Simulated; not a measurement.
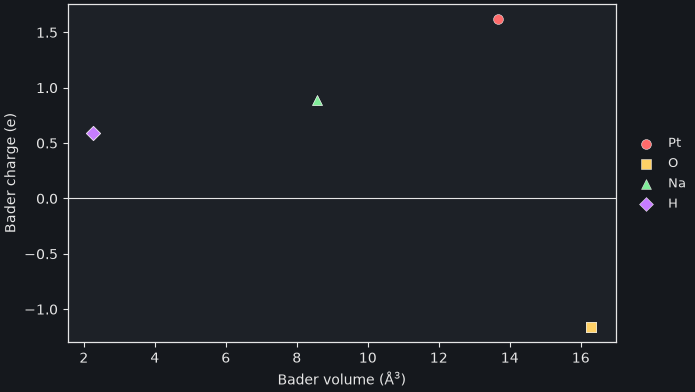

Bader charges of the atoms (positive: electrons lost), against the volumes of their basins.

The input:

```
crystal:
  lattice:
    - [2.929958, 5.074831, 0.0]
    - [-2.929958, 5.074831, 0.0]
    - [0.0, 0.0, 4.778579]
  atoms:
    - { symbol: O, position: [0.296, 0.727, 0.256] }
    - { symbol: O, position: [0.977, 0.296, 0.256] }
    - { symbol: O, position: [0.727, 0.977, 0.256] }
    - { symbol: O, position: [0.704, 0.273, 0.744] }
    - { symbol: O, position: [0.023, 0.704, 0.744] }
    - { symbol: O, position: [0.273, 0.023, 0.744] }
    - { symbol: Pt, position: [0.0, 0.0, 0.0] }
    - { symbol: Na, position: [0.3333, 0.3334, 0.0] }
    - { symbol: Na, position: [0.6667, 0.6666, 0.0] }
    - { symbol: H, position: [0.346, 0.803, 0.404] }
    - { symbol: H, position: [0.851, 0.346, 0.404] }
    - { symbol: H, position: [0.803, 0.851, 0.404] }
    - { symbol: H, position: [0.654, 0.197, 0.596] }
    - { symbol: H, position: [0.149, 0.654, 0.596] }
    - { symbol: H, position: [0.197, 0.149, 0.596] }
  symmetry: { tolerance: 0.0003 }
kpoints:
  mp_grid: { grid: [5, 5, 6], shift: [0, 0, 0] }
magnetization:
  spin_polarized: false
scf:
  occupations: { method: fermi_dirac, width: 0.0842 }
  lower_state_search: "off"
  max_iter: 200
hamiltonian:
  pseudopotentials: { kind: paw }
  xc: r2scan
basis:
  ecutwfc: 500
  fft_grid_basis: typed
output:
  forces: true
  stress: true
  eigenvalues: true
  bader: true
  populations: true
  elf: true
  write_potential: true
  volumetric_format: npy
  dos:
    e_range: [-12, 8]
    de: 0.05
    projected: { site_lists: { H: [H], Na: [Na], O: [O], Pt: [Pt] } }
checkpoint:
  read: saved_state
```

Which way does charge flow, and how much?

Answer. The Bader charges are Pt +1.62 e, Na +0.89 e, H +0.59 e and O −1.16 e. Summed over the cell, H gives up most (3.6 e) and O takes most (7.0 e).

Which atoms take the most room?

Answer. O has the largest basins, 16.3 Å³ on average, and H the smallest, 2.2 Å³.

The atoms aren't at rest in this cell (largest force 1.8 eV/Å), so the relaxed material can differ. Spin-orbit coupling is left out, which matters for Pt.

The run behind this (15 atoms in its input) took 3.1 min of wall time on one thread (processor not recorded). The program was a development build.
